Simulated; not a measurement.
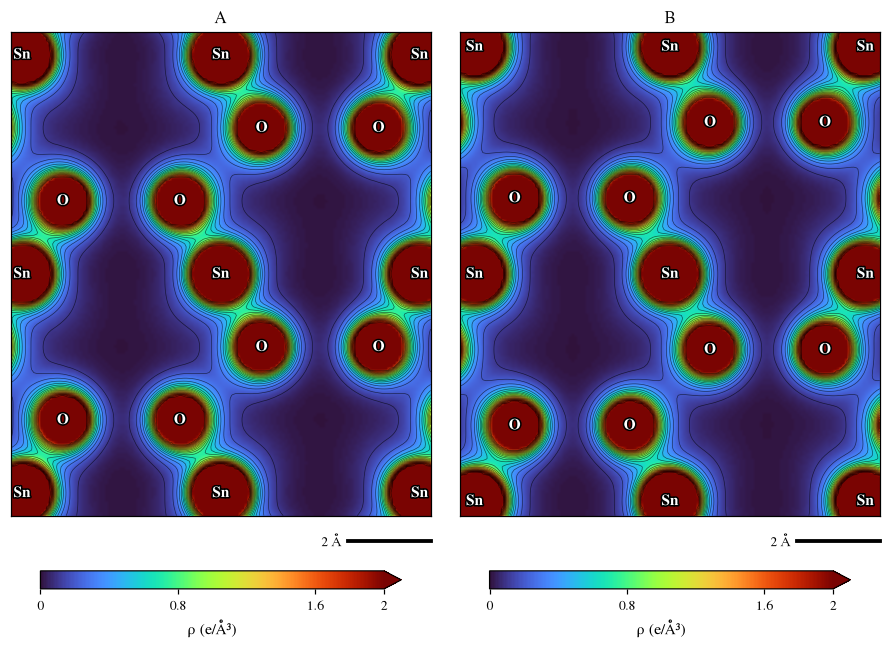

SnO$_{2}$. The valence electron density of two cells that differ in size and shape, on the (110) plane of each (indices in the axes of the calculation cell), at one length scale and on one colour scale; one has 13.1 and the other 13.9 Å³ an atom.

Method: DFT LDA+D3(BJ), scalar-relativistic, plane waves, PAW.

Core electrons are frozen (PAW), and the valence fields are smoothed inside the atomic spheres.

The larger cell:

```cif
data_structure
_symmetry_space_group_name_H-M 'P 1'
_symmetry_Int_Tables_number 1
_cell_length_a 3.1832
_cell_length_b 3.1832
_cell_length_c 9.4802
_cell_angle_alpha 90.000
_cell_angle_beta 90.000
_cell_angle_gamma 120.000
_cell_volume 83.19
loop_
_atom_site_label
_atom_site_type_symbol
_atom_site_fract_x
_atom_site_fract_y
_atom_site_fract_z
_atom_site_occupancy
Sn1 Sn 0.00000 0.00000 0.50000 1
Sn2 Sn 0.00000 0.00000 0.00000 1
O1 O 0.66667 0.33333 0.39709 1
O2 O 0.66667 0.33333 0.10291 1
O3 O 0.33333 0.66667 0.60291 1
O4 O 0.33333 0.66667 0.89709 1
```

The smaller cell: a = 3.070 Å, b = 3.070 Å, c = 9.646 Å, α = 90.00°, β = 90.00°, γ = 120.00°.

Which panel shows the smaller cell, and what does the compression change?

Answer. Panel A is the smaller cell, by 5 % in volume. From the larger cell to the smaller, the shortest Sn–O contact goes from 2.08 to 2.03 Å, and the density at its midpoint from 0.66 to 0.73 e/Å³; the pressure goes from −1.7 to 13 GPa; the Kohn–Sham gap goes from 1.8 eV to 2.6 eV.

Run times: of two timed runs behind this (LDA+D3(BJ) single point; inputs of 6 atoms), the shorter took 23 s of wall time and the longer 26 s, on one thread of Arm Neoverse N1. Launch command: `dft run input.yaml --threads 1 --pin off --max-ram 2048MiB --backend cpu --events-out ev --progress --plain --runs-dir out`. The hosts were shared with other jobs. The program was a development build.
